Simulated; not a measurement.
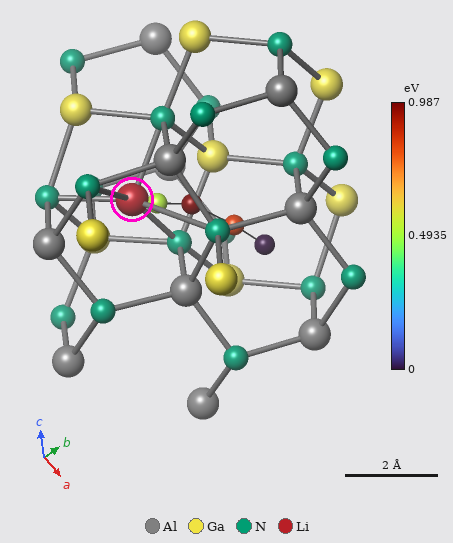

A search for the minimum-energy path of a defect cell of composition LiAl4Ga4N8 (17 atoms in the cell) by the nudged elastic band. Images are numbered from 0 (start) to 4 (end). The start is drawn whole; smaller spheres mark the moving atoms (Li) in the later images, joined by lines and coloured by the energy of the image relative to the start. Style: ball-and-stick. Shown: the atoms within 4.6 Å of the middle of the path, slightly off an axis. The moving atom is ringed, with any periodic copies. Bonds to atoms that aren't drawn are left out.

Computed with DFT PBE, scalar-relativistic, plane waves, PAW.

Input
```yaml
crystal:
  lattice:
    - [1.5861104019, -2.7472238026, 5.1427755772]
    - [1.5861104019, -2.7472238026, -5.1427755772]
    - [3.1722208039, 5.4944476051, 0.0]
  atoms:
    - { symbol: Al, position: [0.998257697, 0.0068597227, 0.5034260638] }
    - { symbol: Al, position: [0.5099336813, 0.5137327917, 0.5219767641] }
    - { symbol: Al, position: [0.9992455545, -0.0190087057, -0.0054836563] }
    - { symbol: Al, position: [0.5152141061, 0.4969596537, -0.0054866763] }
    - { symbol: Ga, position: [0.8991707886, 0.4206418924, 0.3333348556] }
    - { symbol: Ga, position: [0.4143794104, 0.9358540962, 0.333331811] }
    - { symbol: Ga, position: [0.9155765622, 0.4097665249, 0.823650518] }
    - { symbol: Ga, position: [0.4222044115, 0.915824173, 0.8363393211] }
    - { symbol: "N", position: [0.7112769867, 0.6167869363, 0.3373215417] }
    - { symbol: "N", position: [0.2222240077, 0.1277385108, 0.3373226649] }
    - { symbol: "N", position: [0.7336788949, 0.6037449828, 0.8357311449] }
    - { symbol: "N", position: [0.2284067064, 0.1098044099, 0.8365220761] }
    - { symbol: "N", position: [0.8101622482, 0.1869454678, 0.4954210581] }
    - { symbol: "N", position: [0.3102950992, 0.6888493706, 0.497452838] }
    - { symbol: "N", position: [0.824112318, 0.1797912908, -0.0011890477] }
    - { symbol: "N", position: [0.3207121417, 0.676386918, -0.0011909821] }
    - { symbol: Li, position: [0.2181528044, 0.4577847188, 0.1742458576] }
basis:
  ecutwfc: 420
  xc_grid: 2
kpoints:
  mp_grid: { grid: [2, 2, 2], shift: [0.5, 0.5, 0.5] }
hamiltonian:
  xc: pbe
scf:
  occupations: { method: gaussian, width: 0.02 }
output:
  forces: true
neb:
  images: 3
  f_tol: 0.05
  max_iterations: 70
  order_check: false
  final_atoms:
    - { symbol: Al, position: [1.0082439723, 0.0120430828, 0.5219767641] }
    - { symbol: Al, position: [0.4965663411, 0.5051683668, 0.5034260638] }
    - { symbol: Al, position: [1.0135250494, -0.0047292108, -0.0054836563] }
    - { symbol: Al, position: [0.49755367, 0.4792992176, -0.0054866763] }
    - { symbol: Ga, position: [0.9126929633, 0.4341640671, 0.3333348556] }
    - { symbol: Ga, position: [0.3974777148, 0.9189524006, 0.333331811] }
    - { symbol: Ga, position: [0.9205151482, 0.4141349096, 0.8363393211] }
    - { symbol: Ga, position: [0.4138839931, 0.9080739558, 0.823650518] }
    - { symbol: "N", position: [0.7205346053, 0.6260445549, 0.3373215417] }
    - { symbol: "N", position: [0.2095841541, 0.1150986572, 0.3373226649] }
    - { symbol: "N", position: [0.7267176663, 0.6081153697, 0.8365220761] }
    - { symbol: "N", position: [0.2319861621, 0.10205225, 0.8357311449] }
    - { symbol: "N", position: [0.8086034675, 0.1871577388, 0.497452838] }
    - { symbol: "N", position: [0.3084755903, 0.6852588099, 0.4954210581] }
    - { symbol: "N", position: [0.8190196615, 0.1746986343, -0.0011890477] }
    - { symbol: "N", position: [0.3224220999, 0.6780968762, -0.0011909821] }
    - { symbol: Li, position: [0.7164611388, 0.9560930533, 0.1742458576] }
```

Command:
```bash
dft run input.yaml --threads 4 --pin off --max-ram 8192MiB --backend cpu --events-out ev --progress --plain --runs-dir out
```

Q: Describe the path and its energy.

A: The Li atom travels furthest, 3.16 Å from end to end, along [1 1 0], on a path that bends up to 0.43 Å away from the straight line. At the highest image its nearest neighbour (N) is 1.82 Å away, against 1.91 Å at the start, and the surrounding atoms stand up to 0.45 Å off the mean of their end positions. The two ends have the same energy, and the highest point, image 2, lies 0.99 eV above the start. The band is converged.

Limits of the set-up: the cell has an odd number of electrons but was run without spin polarisation; the k-point mesh is coarse for a cell with partly filled bands; the periodic images lie only 6.0 Å apart, so the values are limited by the cell's size.

A run of the PBE path search behind this (17 atoms in its input) took 96 s on 4 threads of Intel Xeon Platinum 8259CL (Skylake/Cascade Lake), with a peak memory of 0.86 GiB. The host was shared with other jobs. The program was a development build.
